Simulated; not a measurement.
TlCrS2: several calculations on one system

## 1. Relaxation

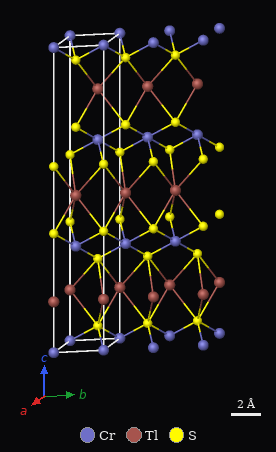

A crystal of TlCrS₂ (set up in R3m), before the relaxation. Style: ball-and-stick. Shown: the conventional cell (3 times the calculation's cell), repeated 1 × 3 × 1 with one cell outlined, slightly off an axis. Lengths and directions refer to the drawn axes.

Level of theory: DFT PBE, scalar-relativistic, plane waves, PAW.

The input:
```yaml
crystal:
  lattice:
    - [1.7690004593, 1.0213328914, 7.30667]
    - [-1.7690004593, 1.0213328914, 7.30667]
    - [0.0, -2.0426657827, 7.30667]
  atoms:
    - { symbol: Cr, position: [0.0, 0.0, 0.0], spin: 2.9 }
    - { symbol: Tl, position: [0.8333, 0.8333, 0.8333] }
    - { symbol: S, position: [0.61, 0.61, 0.61] }
    - { symbol: S, position: [0.39, 0.39, 0.39] }
basis:
  ecutwfc: 420
kpoints:
  mp_grid: { grid: [12, 12, 12] }
hamiltonian:
  xc: pbe
scf:
  occupations: { method: gaussian, width: 0.1 }
output:
  forces: true
  stress: true
  eigenvalues: true
  populations: true
  write_density: true
  write_potential: true
  elf: true
  volumetric_format: npy
magnetization:
  spin_polarized: true
relax:
  adjacent_minimum: "off"
  f_tol: 0.005
  max_steps: 80
  cell: { stress_tol: 0.05 }
```

Command:
```bash
dft run input.yaml --threads 1 --pin off --max-ram 2560MiB --backend cpu --events-out ev --progress --plain --runs-dir out
```

What does the optimiser find from here?

Answer. The largest move relative to the cell is that of Tl2, 0.014 Å along −c. Largest moves by element: Tl 0.014 Å, S 0.009 Å, Cr 0.003 Å. Cell: a = b 3.538 → 3.610 Å (+2.0 %), c 21.920 → 22.250 Å (+1.5 %). Volume +5.7 %. Some distances before and after: Tl2–S4 3.160 → 3.232 Å, Cr1–S3 2.391 → 2.442 Å, Cr1–S4 2.391 → 2.430 Å, Tl2–S3 3.161 → 3.198 Å. The space group stays R3m (No. 160). Over 4 accepted moves (5 points after the start) the energy falls by 14.3 meV per atom. Largest force component: 0.34 eV/Å at the start, 0.0033 eV/Å at the end. Pressure: 4.18 GPa at the start and 0.01 GPa at the end. At 1 point the geometry stayed and the basis and grid were re-selected for the new cell (energy shift of 0.3 meV per atom at most each time).

After the run, drawn alike:

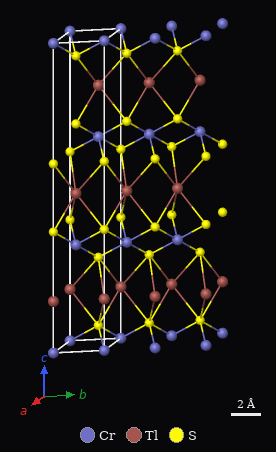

## 2. Relaxation

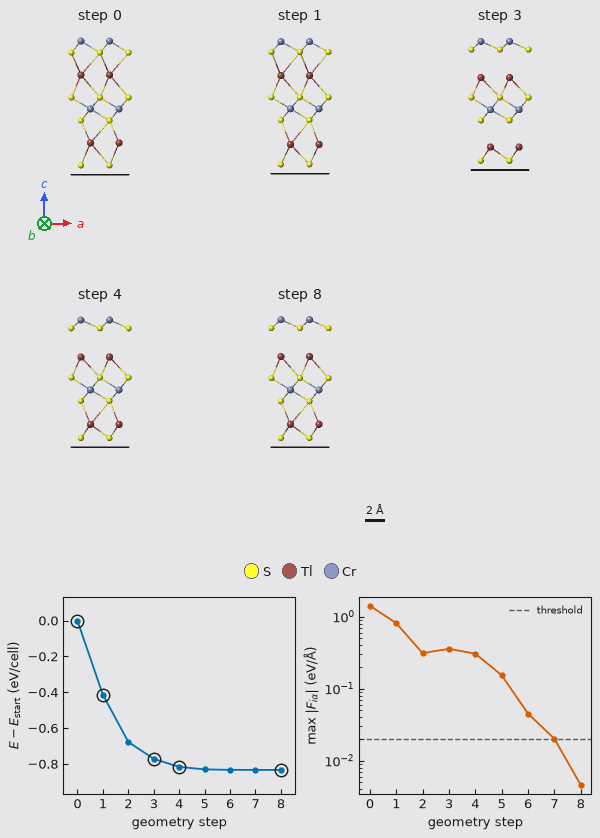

Frames of a relaxation of a slab of composition TlCrS2 (cut from the R3m phase), marked on the history of the run. Style: ball-and-stick. Shown: the 2 × 2 repeat of the cell, outlined in the plane, without the vacuum, along the b axis.

Case: (0 0 1) slab, atoms relaxed. The slab is the (0 0 1) face of TlCrS2.

Level of theory: DFT PBE, scalar-relativistic, plane waves, PAW. Set-up: plane-wave cutoff 420 eV; k-point mesh 12 × 12 × 1; occupations gaussian; smearing width 0.05 eV; collinear spin; dipole correction; atoms relaxed in a fixed cell; force threshold 0.02 eV/Å; at most 60 steps.

Q: Describe the path.

A: After 8 geometry steps the energy has fallen by 0.833 eV per cell of the calculation. The largest force component goes from 1.4 to 0.0046 eV/Å. An S atom moves most relative to the layer's centre: 0.68 Å along the normal (+c). By element the largest moves are S 0.68 Å, Tl 0.28 Å, Cr 0.21 Å. The cell stays as it was. Near-neighbour distances that change, for instance: S–Tl 3.232 → 2.577 Å, S–Tl 3.198 → 3.722 Å, Cr–S 2.442 → 2.285 Å, S–Tl 3.232 → 3.153 Å. Among the angles between lasting bonds that change: S–Cr–S 95.3° → 104.4°, Cr–S–Cr 95.3° → 104.4°. The run took 8 min on 1 thread of Intel(R) Xeon(R) Platinum 8488C (Sapphire Rapids), with other jobs on the host, peak memory 0.86 GiB. Energy changes below include the shifts from bases selected anew. From step 0 to 1: a Tl atom moves most (0.17 Å), energy −0.413 eV per cell of the calculation. From step 1 to 3: an S atom moves most (0.39 Å), energy −0.358 eV per cell of the calculation. From step 3 to 4: an S atom moves most (0.20 Å), energy −44.8 meV per cell of the calculation. From step 4 to 8: an S atom moves most (0.06 Å), energy −17.1 meV per cell of the calculation.

```tsv
step	E − E(0), meV/atom	largest force component, eV/Å
0	0.00	1.4139
1	-51.64	0.8097
2	-84.61	0.3106
3	-96.43	0.3560
4	-102.03	0.3056
5	-103.76	0.1534
6	-104.11	0.0450
7	-104.13	0.0201
8	-104.16	0.0046
```

## 3. A change

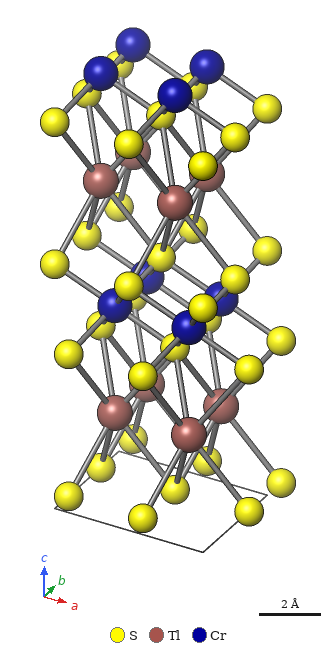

Reference structure: a (0 0 1) slab of TlCrS₂ as cut from the relaxed bulk. Style: ball-and-stick. Shown: the 2 × 2 repeat of the cell, outlined in the plane, without the vacuum, slightly off an axis.

Method: DFT PBE, scalar-relativistic, plane waves, PAW. Set-up: plane-wave cutoff 420 eV; occupations gaussian; collinear spin. The k-mesh is chosen for each cell (12×12×12, 12×12×1). Smearing widths differ between the runs.

The variant: The atoms of the slab are relaxed at the bulk's in-plane cell.

Input file:
```yaml
crystal:
  lattice:
    - [3.6103320454, 0.0, 0.0]
    - [-1.8051660227, 3.1266392675, 0.0]
    - [0.0, 0.0, 28.5840959641]
  atoms:
    - { symbol: S, position: [0.3333333333, 0.6666666667, 0.2623836699] }
    - { symbol: Tl, position: [0.6666666667, 0.3333333333, 0.3487915617] }
    - { symbol: S, position: [0.3333333333, 0.6666666667, 0.4336417082] }
    - { symbol: Cr, position: [0.6666666667, 0.3333333333, 0.4781452065], spin: 2.99 }
    - { symbol: S, position: [0.0, 0.0, 0.5218547935] }
    - { symbol: Tl, position: [0.3333333333, 0.6666666667, 0.6082626853] }
    - { symbol: S, position: [0.0, 0.0, 0.6931128318] }
    - { symbol: Cr, position: [0.3333333333, 0.6666666667, 0.7376163301], spin: 2.99 }
basis:
  ecutwfc: 420
kpoints:
  mp_grid: { grid: [12, 12, 1] }
hamiltonian:
  xc: pbe
scf:
  occupations: { method: gaussian, width: 0.05 }
output:
  forces: true
  eigenvalues: true
  populations: true
  write_density: true
  write_potential: true
  elf: true
  volumetric_format: npy
magnetization:
  spin_polarized: true
relax:
  adjacent_minimum: "off"
  f_tol: 0.02
  max_steps: 60
efield:
  axis: 3
  dipole_correction: true
  ramp_width: 0.04
checkpoint:
  read: start.run
  write: ck
  compress: false
  write_wavefunctions: false
  write_every: 100000
```

Launched with:
```bash
dft run input.yaml --threads 1 --pin off --max-ram 2560MiB --backend cpu --events-out ev --progress --plain --runs-dir out
```

Predict the response.

The surface energy (mean of the two faces) falls from 3.04 to 2.45 J/m². The top spacing, between the Cr and S planes, goes from 1.27 to 0.94 Å (−26.4 %), the bottom one (S to Tl) from 2.47 to 1.52 Å (−38.6 %). The lattice vectors keep their values. The atom that moves furthest relative to the layer's centre is S1 (0.68 Å along the normal (+c)). By element the largest moves are S 0.68 Å, Tl 0.28 Å, Cr 0.21 Å. Some distances before and after: S–Tl 3.232 → 2.577 to 3.153 Å, S–Tl 3.198 → 3.267 to 3.722 Å, Cr–S 2.438 → 2.285 to 2.446 Å.

Drawn alike, the variant:

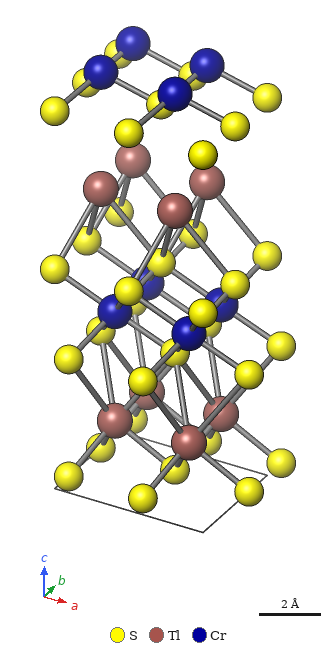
